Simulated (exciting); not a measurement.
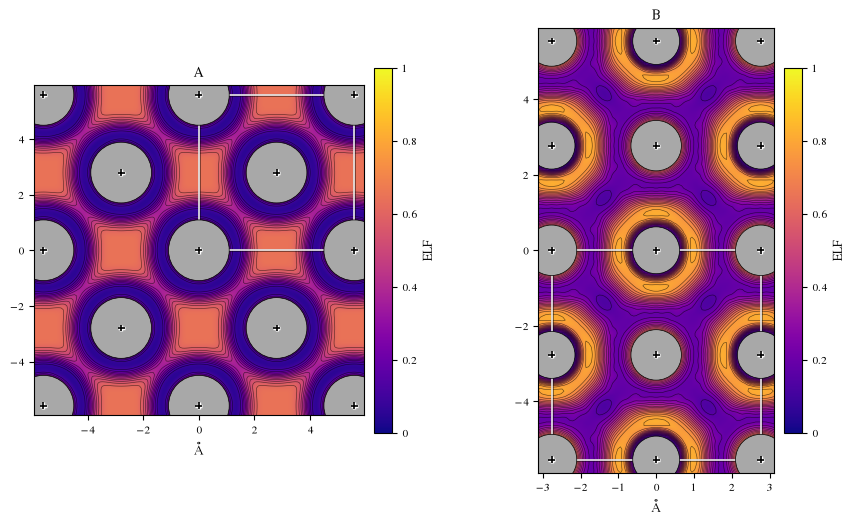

The electron localisation function of 2 systems, each on a plane through atoms (crosses mark nuclei in the plane; grey discs cover the cores).

Theory: Kohn-Sham DFT of a periodic cell, PBE, all-electron LAPW+lo, shipped species files (exciting sodium).

System 1: Ca, the (010) plane of the conventional cell. Space group Fm-3m.

```xyz
4
Lattice="5.5884 0.0000 0.0000 0.0000 5.5884 0.0000 0.0000 0.0000 5.5884" Properties=species:S:1:pos:R:3 pbc="T T T"
Ca    0.0000    0.0000    0.0000
Ca    2.7942    2.7942    0.0000
Ca    2.7942    0.0000    2.7942
Ca    0.0000    2.7942    2.7942
```

System 2: InP, the (001) plane of the conventional cell. Space group Fm-3m; a cell that goes back to a database of computed crystals (as listed there, or changed since), not necessarily the ambient phase.

```
In P
1.0
     5.53767    0.00000    0.00000
     0.00000    5.53767    0.00000
     0.00000    0.00000    5.53767
In P
4 4
Direct
  0.00000 0.00000 0.00000
  0.50000 0.50000 0.00000
  0.50000 0.00000 0.50000
  0.00000 0.50000 0.50000
  0.50000 0.00000 0.00000
  0.00000 0.50000 0.00000
  0.00000 0.00000 0.50000
  0.50000 0.50000 0.50000
```

Which map belongs to which system?

Answer. Panel A is system 1, Ca: the plane holds Ca. Ca–Ca (3.95 Å): the ELF is about 0.35 at the midpoint (no shared electron pair shows on this line). Panel B is system 2, InP: the plane holds In and P. In–P (2.77 Å): the ELF peaks at about 0.80 in the valence shell of P, 1.0 Å from its nucleus, and drops to about 0.20 between the two atoms.

Of two timed runs behind this (PBE single point), the shorter needed 43 s of wall time and the longer 44 s, on one thread of Arm Neoverse V1 or Intel Xeon 6975P-C (Granite Rapids). Launch command: `OMP_NUM_THREADS=1 exciting_smp`. The hosts were shared with other jobs.
